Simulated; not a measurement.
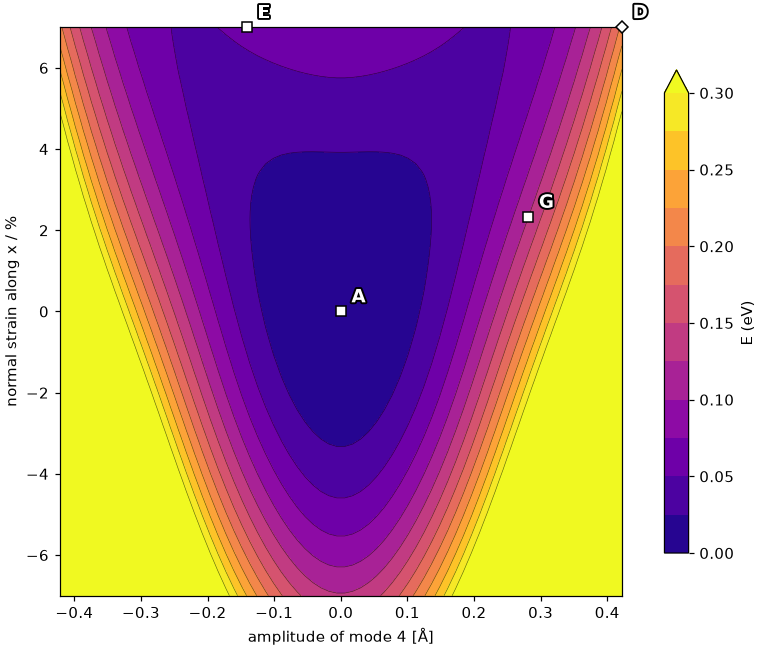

InP (Fm-3m, No. 225; 2 atoms in the cell). The energy is mapped over a normal mode and a strain (zone-centre modes of the 2-atom cell of this scan) (x, y and z along the cube axes). Coordinates scanned: (1) amplitude of mode 4 (153 cm⁻¹), largest displacement in the unstrained cell; (2) normal strain along x. Nothing is relaxed (the pattern is fixed in fractional coordinates). The scan uses a 7 × 7 grid; 28 points were computed and 21 follow by symmetry. Points are written as (first, second). Energies are in eV per cell, from the lowest grid point. The calculation used an electronic-structure code, DFT PBE, scalar-relativistic, plane waves, PAW. Settings: cutoff 420 eV, k-mesh 14×14×14, gaussian smearing 0.15 eV, no spin polarisation.

Drawn: filled contours, one colour for all values above the top of the scale, lettered points. Between grid points the surface is interpolated.

**Is A the lowest point of the computed grid?**

Yes. A, at (0.000 Å, 0.00 %), has the lowest energy of the grid.

**Rank the lettered points by energy, lowest first.**

A (0.00 eV), E (0.06 eV), G (0.12 eV), D (0.21 eV).

PAW datasets: the set soft_1.

Timing: the run behind this (2 atoms in its input) took 10 min of wall time on one thread of Arm Neoverse N1. The command was `dft run input.yaml --threads 1 --pin off --max-ram 2048MiB --backend cpu --events-out ev --progress --plain --runs-dir out`. The host was shared, and the program was a development build.
